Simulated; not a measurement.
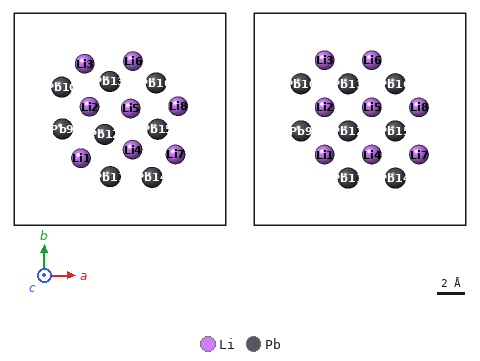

Two geometries of a wire of composition LiPb, drawn at one scale. One is the start of a relaxation, the other its converged end. The picture is a spheres-only view of the 2 repeat of the cell, with the vacuum cut short, seen along the c axis.

Computed with an electronic-structure code, DFT PBEsol, scalar-relativistic, plane waves, PAW. Set-up: plane-wave cutoff 420 eV; k-point mesh 1 × 1 × 15; occupations gaussian; smearing width 0.05 eV; no spin polarisation; cell relaxed at fixed a, b, alpha, beta, gamma; force threshold 0.02 eV/Å; at most 45 steps.

**Which one is relaxed?**

The left one is the relaxed one. Case: wire along [0 0 1], 16 atoms a period. The atom that moves furthest relative to the layer's centre is Li1 (0.38 Å). Largest moves by element: Li 0.38 Å, Pb 0.37 Å. Along the periodic axis the drawn cell goes c 7.030 → 6.709 Å (−4.6 %). Some distances before and after: Li2–Li5 3.515 → 3.069 Å, Pb11–Pb14 3.515 → 3.118 Å, Pb11–Pb12 3.515 → 3.175 Å, Li3–Pb13 3.044 → 2.844 Å. Among the angles between lasting bonds that change: Pb9–Li1–Pb11 180.0° → 158.8°, Pb9–Li1–Pb12 109.5° → 98.7°, Pb9–Li1–Pb12 70.5° → 62.8°. Over 5 accepted moves (6 points after the start) the energy falls by 0.773 eV per cell of the calculation. The largest force component goes from 0.44 to 0.016 eV/Å. At 1 point the geometry stayed and the basis and grid were re-selected for the new cell (energy shift of 1.3 meV per cell of the calculation at most each time). The run took 86 s on 4 threads of AMD EPYC 9R45 96-Core Processor (Zen 5), with other jobs on the host, peak memory 2.4 GiB.
